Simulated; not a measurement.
Band-structure calculation of Bi2Ru2O7 (part 2 of 2)

The same run, continued: Bi2Ru2O7 (22 atoms in the cell); DFT PBEsol, spin-orbit coupling, plane waves, PAW; cutoff 420 eV, 6×6×6 k-mesh, Gaussian smearing of 0.1 eV. The structure derives from a Materials Project entry.

Geometry of the input (Å; fractional positions):
```
0.0000  5.1246  5.1246
5.1246  0.0000  5.1246
5.1246  5.1246  0.0000
Bi 0.6250  0.6250  0.1250
Bi 0.6250  0.1250  0.6250
Bi 0.1250  0.6250  0.6250
Bi 0.6250  0.6250  0.6250
Ru 0.1250  0.1250  0.6250
Ru 0.1250  0.6250  0.1250
Ru 0.6250  0.1250  0.1250
Ru 0.1250  0.1250  0.1250
O  0.7500  0.7500  0.7500
O  0.5000  0.5000  0.5000
O  0.0473  0.4527  0.0473
O  0.7973  0.2027  0.7973
O  0.0473  0.0473  0.4527
O  0.4527  0.0473  0.0473
O  0.0473  0.4527  0.4527
O  0.4527  0.4527  0.0473
O  0.4527  0.0473  0.4527
O  0.2027  0.7973  0.7973
O  0.7973  0.2027  0.2027
O  0.2027  0.7973  0.2027
O  0.7973  0.7973  0.2027
O  0.2027  0.2027  0.7973
```

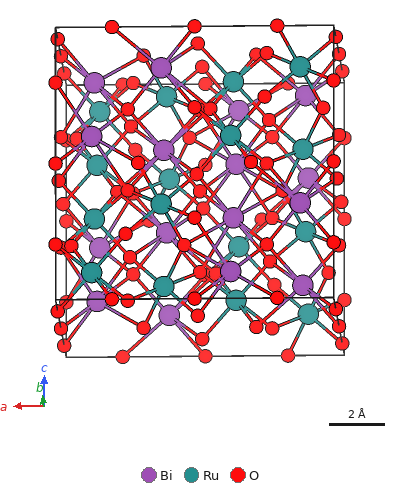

*The structure (ball-and-stick view of the cell 4 times as large as that of the calculation, set on its symmetry axes, seen at an oblique angle). An atom can appear more than once, as a periodic image.*

### Output, continued
```
  k-point 1: bands = ["-60.4168", "-60.4168", "-60.4146", "-60.4146", "-60.4144", "-60.4144", "-60.4144", "-60.4144", "-32.8183", "-32.8183", "-32.8174", "-32.8174", "-32.8103", "-32.8103", "-32.7997", "-32.7997", "-29.5214", "-29.5214", "-29.5199", "-29.5199", "-29.4987", "-29.4987", "-29.4971", "-29.4971", "-29.3174", "-29.3174", "-29.3107", "-29.3107", "-29.2802", "-29.2802", "-29.2777", "-29.2777", "-11.9319", "-11.9319", "-11.7711", "-11.7711", "-11.7673", "-11.7673", "-11.7235", "-11.7235",
      "-11.7074", "-11.7074", "-11.7062", "-11.7062", "-11.6890", "-11.6890", "-11.6877", "-11.6877", "-9.3727", "-9.3727", "-8.8865", "-8.8865", "-8.8316", "-8.8316", "-8.8195", "-8.8195", "-8.7844", "-8.7844", "-8.7716", "-8.7716", "-8.7692", "-8.7692", "-8.7456", "-8.7456", "-8.7305", "-8.7305", "-8.6979", "-8.6979", "-8.6953", "-8.6953", "-8.6711", "-8.6711", "-7.2194", "-7.2194", "-6.6816", "-6.6816", "-6.0134", "-6.0134", "-5.9921", "-5.9921",
      "-5.9804", "-5.9804", "-5.5913", "-5.5913", "-5.5868", "-5.5868", "-5.5680", "-5.5680", "-5.5673", "-5.5673", "-5.5587", "-5.5587", "-5.3787", "-5.3787", "-5.3709", "-5.3709", "-5.2376", "-5.2376", "-5.0294", "-5.0294", "1.6668", "1.6668", "1.6713", "1.6713", "1.7121", "1.7121", "3.3205", "3.3205", "5.4916", "5.4916", "5.5341", "5.5341", "5.6219", "5.6219", "5.6775", "5.6775", "5.7193", "5.7193", "5.7863", "5.7863",
      "5.9055", "5.9055", "6.0177", "6.0177", "6.2469", "6.2469", "6.9070", "6.9070", "6.9271", "6.9271", "7.1454", "7.1454", "7.4201", "7.4201", "7.4755", "7.4755", "7.4946", "7.4946", "7.5484", "7.5484", "7.8123", "7.8123", "7.9508", "7.9508", "8.0802", "8.0802", "8.1968", "8.1968", "8.2652", "8.2652", "8.4121", "8.4121", "8.4318", "8.4318", "8.5232", "8.5232", "8.6542", "8.6542", "8.7166", "8.7166",
      "8.8431", "8.8431", "9.0802", "9.0802", "9.0977", "9.0977", "9.2803", "9.2803", "9.5041", "9.5041", "9.5182", "9.5182", "9.5248", "9.5248", "9.6128", "9.6128", "9.7512", "9.7512", "9.7554", "9.7554", "9.9634", "9.9634", "10.0634", "10.0634", "10.1178", "10.1178", "10.4206", "10.4206", "10.6519", "10.6519", "10.6821", "10.6821", "11.7716", "11.7716", "11.8248", "11.8248", "12.0593", "12.0593", "12.1938", "12.1938",
      "12.2416", "12.2416", "12.5400", "12.5400", "12.6579", "12.6579", "12.6791", "12.6791", "13.2931", "13.2931", "13.9237", "13.9237", "13.9565", "13.9565", "14.1210", "14.1210", "14.4528", "14.4528", "14.6643", "14.6643", "15.3215", "15.3215", "15.4623", "15.4623", "15.5316", "15.5316", "15.5598", "15.5598", "16.0912", "16.0912", "16.2444", "16.2444", "16.2823", "16.2823", "16.8010", "16.8010", "16.8096", "16.8096", "17.0985", "17.0985",
      "17.7612", "17.7612", "17.8540", "17.8540", "17.9342", "17.9342", "18.2164", "18.2164", "18.2777", "18.2777", "19.1219", "19.1219"]
  k-point 2: bands = ["-60.4165", "-60.4165", "-60.4149", "-60.4149", "-60.4144", "-60.4144", "-60.4144", "-60.4144", "-32.8183", "-32.8183", "-32.8151", "-32.8151", "-32.8107", "-32.8107", "-32.8016", "-32.8016", "-29.5211", "-29.5211", "-29.5153", "-29.5153", "-29.5030", "-29.5030", "-29.4971", "-29.4971", "-29.3160", "-29.3160", "-29.3055", "-29.3055", "-29.2873", "-29.2873", "-29.2781", "-29.2781", "-11.9069", "-11.9069", "-11.7834", "-11.7834", "-11.7669", "-11.7669", "-11.7309", "-11.7309",
      "-11.7068", "-11.7068", "-11.7021", "-11.7021", "-11.6921", "-11.6921", "-11.6872", "-11.6872", "-9.3250", "-9.3250", "-8.9578", "-8.9578", "-8.8389", "-8.8389", "-8.8137", "-8.8137", "-8.7766", "-8.7766", "-8.7689", "-8.7689", "-8.7579", "-8.7579", "-8.7526", "-8.7526", "-8.7326", "-8.7326", "-8.7093", "-8.7093", "-8.7047", "-8.7047", "-8.6782", "-8.6782", "-7.0505", "-7.0505", "-6.6800", "-6.6800", "-6.1474", "-6.1474", "-5.9971", "-5.9971",
      "-5.9888", "-5.9888", "-5.6214", "-5.6214", "-5.6199", "-5.6199", "-5.5903", "-5.5903", "-5.5874", "-5.5874", "-5.5751", "-5.5751", "-5.3278", "-5.3278", "-5.3190", "-5.3190", "-5.2612", "-5.2612", "-5.0401", "-5.0401", "1.7523", "1.7523", "1.7579", "1.7579", "1.8995", "1.8995", "3.1413", "3.1413", "5.3468", "5.3468", "5.4469", "5.4469", "5.6954", "5.6954", "5.7101", "5.7101", "5.7757", "5.7757", "5.8808", "5.8808",
      "6.2558", "6.2558", "6.2853", "6.2853", "6.3757", "6.3757", "6.6381", "6.6381", "6.7172", "6.7172", "6.9953", "6.9953", "7.1694", "7.1694", "7.2005", "7.2005", "7.2581", "7.2581", "7.6997", "7.6997", "7.8150", "7.8150", "7.8774", "7.8774", "7.8968", "7.8968", "7.9324", "7.9324", "8.0437", "8.0437", "8.1981", "8.1981", "8.3016", "8.3016", "8.3888", "8.3888", "8.4968", "8.4968", "8.8418", "8.8418",
      "8.8700", "8.8700", "9.1835", "9.1835", "9.2101", "9.2101", "9.3186", "9.3186", "9.6260", "9.6260", "9.6857", "9.6857", "9.7171", "9.7171", "9.9566", "9.9566", "9.9818", "9.9818", "9.9959", "9.9959", "10.0890", "10.0890", "10.1465", "10.1465", "10.1563", "10.1563", "10.1722", "10.1722", "10.8923", "10.8923", "10.9183", "10.9183", "11.9014", "11.9014", "12.0158", "12.0158", "12.1433", "12.1433", "12.2408", "12.2408",
      "12.3513", "12.3513", "12.4113", "12.4113", "12.6554", "12.6554", "12.6765", "12.6765", "13.2327", "13.2327", "13.5703", "13.5703", "13.5986", "13.5986", "13.8961", "13.8961", "14.5600", "14.5600", "14.9954", "14.9954", "15.1964", "15.1964", "15.3886", "15.3886", "15.5616", "15.5616", "15.6069", "15.6069", "15.9655", "15.9655", "16.3283", "16.3283", "16.4291", "16.4291", "16.8624", "16.8624", "17.0188", "17.0188", "17.1978", "17.1978",
      "17.4146", "17.4146", "17.5908", "17.5908", "17.8368", "17.8368", "18.1028", "18.1028", "18.2943", "18.2943", "18.6185", "18.6185"]
  k-point 15: bands = ["-60.4157", "-60.4157", "-60.4157", "-60.4157", "-60.4144", "-60.4144", "-60.4144", "-60.4144", "-32.8171", "-32.8171", "-32.8146", "-32.8146", "-32.8083", "-32.8083", "-32.8057", "-32.8057", "-29.5180", "-29.5180", "-29.5115", "-29.5115", "-29.5066", "-29.5066", "-29.4998", "-29.4998", "-29.3115", "-29.3115", "-29.3010", "-29.3010", "-29.2926", "-29.2926", "-29.2827", "-29.2827", "-11.8478", "-11.8478", "-11.8348", "-11.8348", "-11.7554", "-11.7554", "-11.7432", "-11.7432",
      "-11.7041", "-11.7041", "-11.6984", "-11.6984", "-11.6944", "-11.6944", "-11.6889", "-11.6889", "-9.1805", "-9.1805", "-9.1510", "-9.1510", "-8.8254", "-8.8254", "-8.8075", "-8.8075", "-8.7658", "-8.7658", "-8.7641", "-8.7641", "-8.7487", "-8.7487", "-8.7450", "-8.7450", "-8.7335", "-8.7335", "-8.7256", "-8.7256", "-8.7077", "-8.7077", "-8.7062", "-8.7062", "-6.6554", "-6.6554", "-6.6427", "-6.6427", "-6.3453", "-6.3453", "-6.3431", "-6.3431",
      "-5.9227", "-5.9227", "-5.9066", "-5.9066", "-5.5873", "-5.5873", "-5.5778", "-5.5778", "-5.4131", "-5.4131", "-5.3984", "-5.3984", "-5.3579", "-5.3579", "-5.3386", "-5.3386", "-5.1762", "-5.1762", "-5.1749", "-5.1749", "1.7903", "1.7903", "1.7928", "1.7928", "2.5929", "2.5929", "2.5980", "2.5980", "5.4882", "5.4882", "5.5163", "5.5163", "5.5852", "5.5852", "5.6293", "5.6293", "5.9754", "5.9754", "6.1148", "6.1148",
      "6.1817", "6.1817", "6.2228", "6.2228", "6.5520", "6.5520", "6.6249", "6.6249", "6.7316", "6.7316", "6.8002", "6.8002", "6.8173", "6.8173", "6.9023", "6.9023", "7.2821", "7.2821", "7.3107", "7.3107", "7.5191", "7.5191", "7.5481", "7.5481", "7.7168", "7.7168", "7.7466", "7.7466", "8.2217", "8.2217", "8.2238", "8.2238", "8.4253", "8.4253", "8.4518", "8.4518", "8.6178", "8.6178", "8.6506", "8.6506",
      "9.0321", "9.0321", "9.0642", "9.0642", "9.5100", "9.5100", "9.5177", "9.5177", "9.7437", "9.7437", "9.7641", "9.7641", "9.8086", "9.8086", "9.8221", "9.8221", "9.9273", "9.9273", "9.9436", "9.9436", "10.2645", "10.2645", "10.2854", "10.2854", "10.4663", "10.4663", "10.4730", "10.4730", "10.9338", "10.9338", "10.9406", "10.9406", "12.1345", "12.1345", "12.1455", "12.1455", "12.3004", "12.3004", "12.3428", "12.3428",
      "12.4515", "12.4515", "12.5699", "12.5699", "12.7118", "12.7118", "12.7530", "12.7530", "13.1250", "13.1250", "13.1632", "13.1632", "13.3888", "13.3888", "13.3929", "13.3929", "14.6530", "14.6530", "14.8088", "14.8088", "15.2081", "15.2081", "15.3431", "15.3431", "15.5943", "15.5943", "15.9480", "15.9480", "16.1661", "16.1661", "16.3352", "16.3352", "16.5461", "16.5461", "16.5461", "16.5461", "16.9568", "16.9568", "16.9770", "16.9770",
      "17.5215", "17.5215", "17.6561", "17.6561", "17.9039", "17.9039", "17.9330", "17.9330", "18.0809", "18.0809", "18.2093", "18.2093"]
--- Löwdin populations: 22 sites ---
  site symbol       q [e]
     0     Bi     13.6762
     1     Bi     13.6762
     2     Bi     13.6762
     3     Bi     13.6762
     4     Ru     14.8188
     5     Ru     14.8188
     6     Ru     14.8188
     7     Ru     14.8188
     8      O      6.7867
     9      O      6.7867
    10      O      6.6367
    11      O      6.6367
    12      O      6.6367
    13      O      6.6367
    14      O      6.6367
    15      O      6.6367
    16      O      6.6367
    17      O      6.6367
    18      O      6.6367
    19      O      6.6367
    20      O      6.6367
    21      O      6.6367
  spilling = 0.003874 (of n_electrons = 208.000000)
```

### File populations.tsv
```
# site	symbol	l	j	q
# orbitals = lowdin
# n_electrons = 208.000000
# spilling = 0.003874
0	Bi	0_6S	0.5	1.883988
0	Bi	1_6P	0.5	0.757412
0	Bi	1_6P	1.5	1.037156
0	Bi	2_5D	1.5	3.999234
0	Bi	2_5D	2.5	5.998453
1	Bi	0_6S	0.5	1.883988
1	Bi	1_6P	0.5	0.757412
1	Bi	1_6P	1.5	1.037156
1	Bi	2_5D	1.5	3.999234
1	Bi	2_5D	2.5	5.998453
2	Bi	0_6S	0.5	1.883988
2	Bi	1_6P	0.5	0.757412
2	Bi	1_6P	1.5	1.037156
2	Bi	2_5D	1.5	3.999234
2	Bi	2_5D	2.5	5.998453
3	Bi	0_6S	0.5	1.883988
3	Bi	1_6P	0.5	0.757412
3	Bi	1_6P	1.5	1.037156
3	Bi	2_5D	1.5	3.999234
3	Bi	2_5D	2.5	5.998453
4	Ru	0_4S	0.5	1.974962
4	Ru	0_5S	0.5	0.450496
4	Ru	1_4P	0.5	1.997769
4	Ru	1_4P	1.5	3.994812
4	Ru	2_4D	1.5	2.722755
4	Ru	2_4D	2.5	3.677991
5	Ru	0_4S	0.5	1.974962
5	Ru	0_5S	0.5	0.450496
5	Ru	1_4P	0.5	1.997769
5	Ru	1_4P	1.5	3.994812
5	Ru	2_4D	1.5	2.722755
5	Ru	2_4D	2.5	3.677991
6	Ru	0_4S	0.5	1.974962
6	Ru	0_5S	0.5	0.450496
6	Ru	1_4P	0.5	1.997769
6	Ru	1_4P	1.5	3.994812
6	Ru	2_4D	1.5	2.722755
6	Ru	2_4D	2.5	3.677991
7	Ru	0_4S	0.5	1.974962
7	Ru	0_5S	0.5	0.450496
7	Ru	1_4P	0.5	1.997769
7	Ru	1_4P	1.5	3.994812
7	Ru	2_4D	1.5	2.722755
7	Ru	2_4D	2.5	3.677991
8	O	0_2S	0.5	1.801782
8	O	1_2P	0.5	1.689967
8	O	1_2P	1.5	3.294927
9	O	0_2S	0.5	1.801782
9	O	1_2P	0.5	1.689967
9	O	1_2P	1.5	3.294927
10	O	0_2S	0.5	1.796945
10	O	1_2P	0.5	1.617709
10	O	1_2P	1.5	3.222067
11	O	0_2S	0.5	1.796945
11	O	1_2P	0.5	1.617709
11	O	1_2P	1.5	3.222067
12	O	0_2S	0.5	1.796945
12	O	1_2P	0.5	1.617709
12	O	1_2P	1.5	3.222067
13	O	0_2S	0.5	1.796945
13	O	1_2P	0.5	1.617709
13	O	1_2P	1.5	3.222067
14	O	0_2S	0.5	1.796945
14	O	1_2P	0.5	1.617709
14	O	1_2P	1.5	3.222067
15	O	0_2S	0.5	1.796945
15	O	1_2P	0.5	1.617709
15	O	1_2P	1.5	3.222067
16	O	0_2S	0.5	1.796945
16	O	1_2P	0.5	1.617709
16	O	1_2P	1.5	3.222067
17	O	0_2S	0.5	1.796945
17	O	1_2P	0.5	1.617709
17	O	1_2P	1.5	3.222067
18	O	0_2S	0.5	1.796945
18	O	1_2P	0.5	1.617709
18	O	1_2P	1.5	3.222067
19	O	0_2S	0.5	1.796945
19	O	1_2P	0.5	1.617709
19	O	1_2P	1.5	3.222067
20	O	0_2S	0.5	1.796945
20	O	1_2P	0.5	1.617709
20	O	1_2P	1.5	3.222067
21	O	0_2S	0.5	1.796945
21	O	1_2P	0.5	1.617709
21	O	1_2P	1.5	3.222067
```

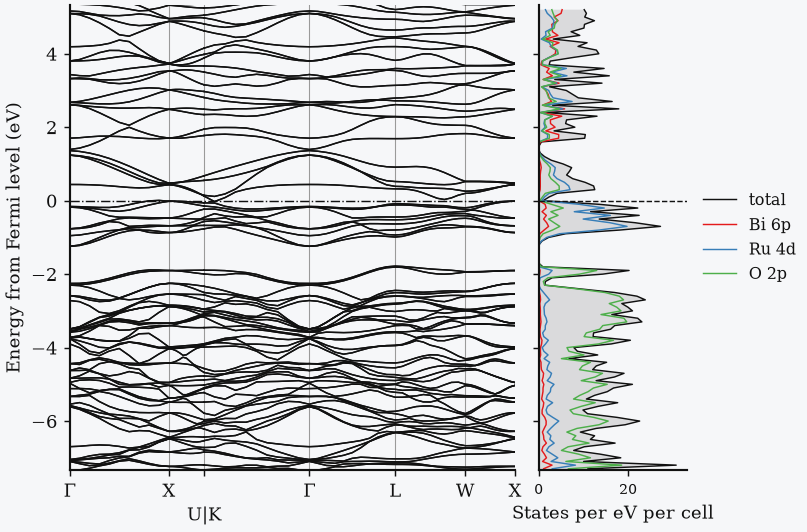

*Band structure along Γ–X–U|K–Γ–L–W–X and density of states (projected on Löwdin-orthogonalised atomic shells), with energies from the Fermi level.*

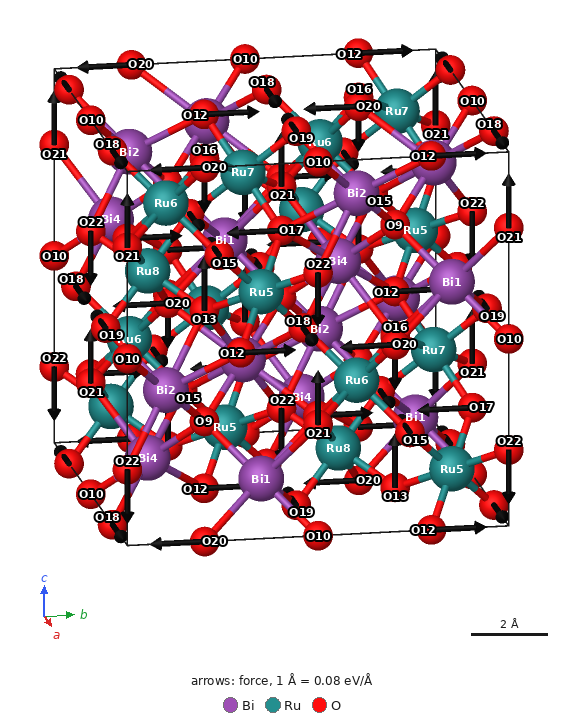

*Forces on the atoms as black arrows (ball-and-stick view of the cell 4 times as large as that of the calculation, set on its symmetry axes, seen slightly off an axis; atoms are numbered from 1 in the order of the input).*

The largest act on O11, O12, O13, O14, O15, O16 and 6 more (0.12 eV/Å). The geometry is not a stationary point of this energy.

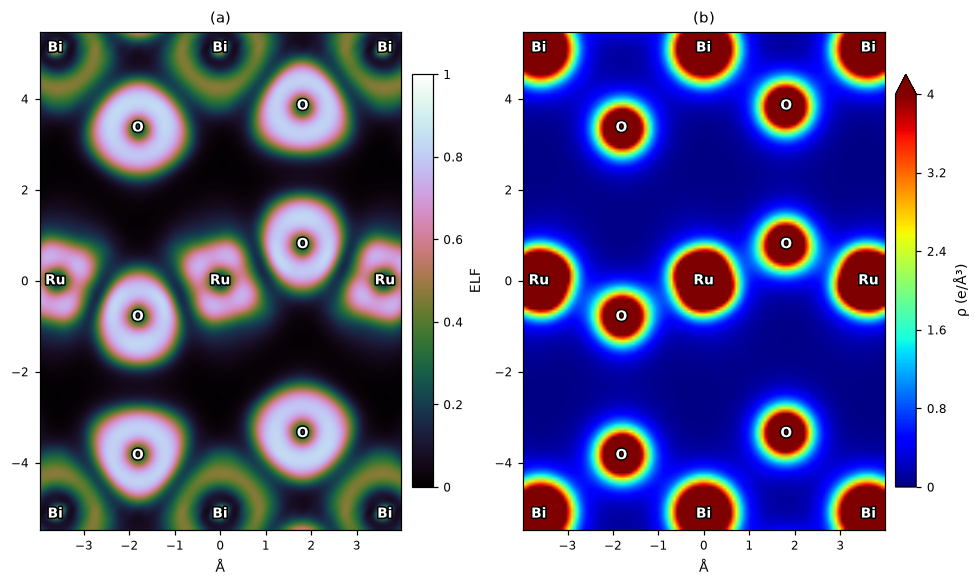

*(a) ELF; (b) valence electron density on the (011̄) plane of the calculation cell.*

Atoms in the plane: Bi, Ru and O. Ru–O (1.98 Å): the density is about 0.85 e/Å³ at the midpoint; the ELF is about 0.20 at the midpoint; a polar contact without a shared pair, in a metal. Bi–O (2.22 Å): ρ is about 0.59 e/Å³ halfway; the ELF peaks at about 0.80 in the valence shell of O, 0.6 Å from its nucleus, and drops to about 0.20 between the two atoms (no shared pair; the contact is polar). Bi–O (2.53 Å): the density is about 0.34 e/Å³ at the midpoint; the ELF is about 0.20 at the midpoint; a polar contact without a shared pair, in a metal. Away from the nuclei the density in this plane falls to 0.02 e/Å³ at its lowest. The strong features right at Bi and Ru lie inside the PAW spheres (semicore, d or f shells) and say nothing about bonding. The fields are those of the smooth PAW valence density.

Time and hardware: the PBEsol single point with spin-orbit coupling behind this (22 atoms in its input) took 6.5 min of wall time on 8 threads of Intel Xeon at 2.5 GHz (Skylake/Cascade Lake), with a peak memory of 9.9 GiB. Command: `dft run input.yaml --threads 8 --pin off --max-ram 22528MiB --backend cpu --events-out ev --progress --plain --runs-dir out`. The host was shared, and the program was a development build.
